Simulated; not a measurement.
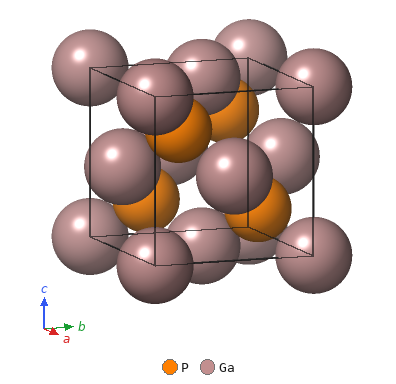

An orthographic space-filling view of the structure, slightly off an axis. The frame is the drawn cell (a repeat of the simulation cell); atoms at its boundary are shown with their periodic copies.

Explain the picture.

The formula is GaP. Strictly the space group is Imm2 (No. 44, within 0.01 Å). It is a distorted form of a face-centred cubic structure, space group F-43m (No. 216) within 0.25 Å: zinc blende (sphalerite type). Cell content 4 Ga, 4 P; Z = 4. P is coordinated by four Ga in a tetrahedral arrangement. Ga sits among four P in a tetrahedral arrangement.

The cell started as a structure as deposited in the Crystallography Open Database. The cell was then strained or its atoms displaced on purpose. An electronic-structure calculation with the program was run on it.

The PBEsol single point behind this (2 atoms in its input) took 3.8 s (wall time) on 4 threads (processor not recorded). The program was a development build.
